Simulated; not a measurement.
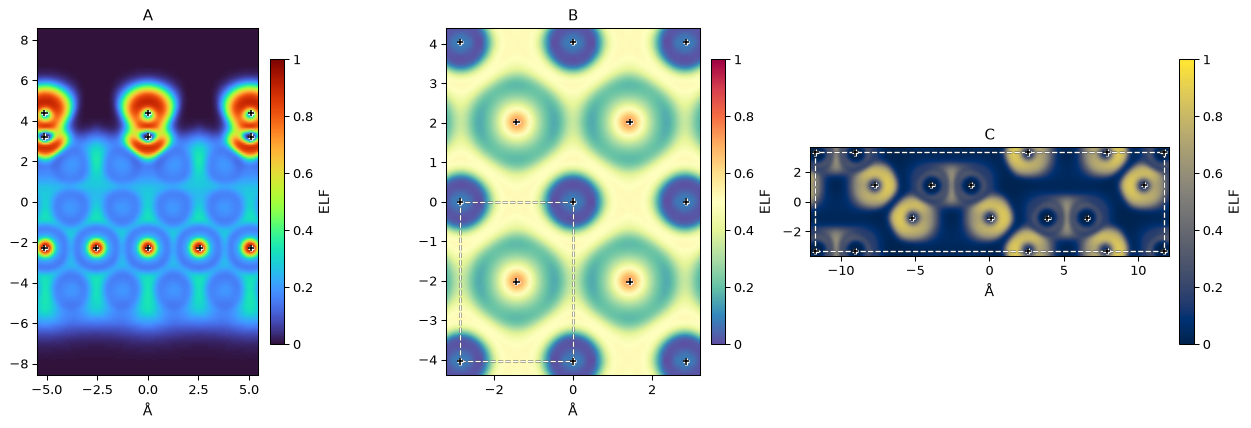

The ELF of 3 systems, each on a plane through atoms (crosses mark nuclei in the plane).

All numbers below come from DFT r2SCAN, scalar-relativistic, plane waves, PAW.

System 1: Cu16CO (slab), the (010) plane of the calculation cell, a cut from vacuum to vacuum. Computed without spin polarisation.

```
Cu C O
1.0
     5.11238    0.00000    0.00000
     2.55619    4.42745    0.00000
     0.00000    0.00000   24.26136
Cu C O
16 1 1
Cartesian
  0.0000 0.0000 9.0000
  2.5562 0.0000 9.0000
  1.2781 2.2137 9.0000
  3.8343 2.2137 9.0000
  1.2781 0.7379 11.0872
  3.8343 0.7379 11.0872
  2.5562 2.9516 11.0872
  5.1124 2.9516 11.0872
  5.1188 1.4728 13.0948
  2.5498 1.4728 13.0948
  6.3905 3.6903 13.1785
  3.8343 3.6977 13.0948
  5.1130 0.0013 15.1915
  2.5556 0.0013 15.1915
  6.3905 2.2143 15.1910
  3.8343 2.2147 15.0678
  1.2781 0.7403 16.6018
  1.2781 0.7411 17.7649
```

System 2: InSe, the (110) plane of the conventional cell. Space group R3m; computed pressure about 10 GPa in this cell; the program warned that the cutoff is below the recommended one.

```
In Se
1.0
     3.82114    0.00000    0.00000
    -1.91057    3.30921    0.00000
     0.00000    0.00000   23.40641
In Se
6 6
Direct
  0.66667 0.33333 0.33201
  0.33333 0.66667 0.66534
  0.00000 0.00000 0.99867
  0.00000 0.00000 0.11284
  0.66667 0.33333 0.44617
  0.33333 0.66667 0.77951
  0.33333 0.66667 0.27572
  0.00000 0.00000 0.60905
  0.66667 0.33333 0.94238
  0.66667 0.33333 0.16877
  0.33333 0.66667 0.50210
  0.00000 0.00000 0.83544
```

System 3: AlNi, the (110) plane of the conventional cell. Space group Pm-3m; computed without spin polarisation.

```yaml
crystal:
  lattice:
    - [2.86290, 0.00000, 0.00000]
    - [0.00000, 2.86290, 0.00000]
    - [0.00000, 0.00000, 2.86290]
  atoms:
    - { symbol: Al, position: [0.00000, 0.00000, 0.00000] }
    - { symbol: Ni, position: [0.50000, 0.50000, 0.50000] }
```

Q: Match each panel to its system.

A: Panel A is system 1, Cu16CO: the plane holds Cu, C and O. C–O (1.16 Å): the ELF peaks at about 0.85 between the atoms. Panel B is system 3, AlNi: the plane holds Al and Ni. Al–Ni (2.48 Å): the ELF is about 0.40 at the midpoint. Panel C is system 2, InSe: the plane holds In and Se. In–Se (2.57 Å): the ELF is about 0.50 at the midpoint.

Wall times: r2SCAN cell relaxation (2 runs, 2 to 4 atoms), 8.7 to 60 s each on 2 to 4 threads of Intel Xeon 6975P-C (Granite Rapids); r2SCAN relaxation (18 atoms), 16 min on 8 threads of Intel Xeon Platinum 8259CL (Skylake/Cascade Lake). Launch command of the longest: `dft run input.yaml --threads 8 --pin off --max-ram 12288MiB --backend cpu --events-out ev --progress --plain --runs-dir out`. This isn't a like-for-like benchmark. The hosts were shared, and the program was a development build.
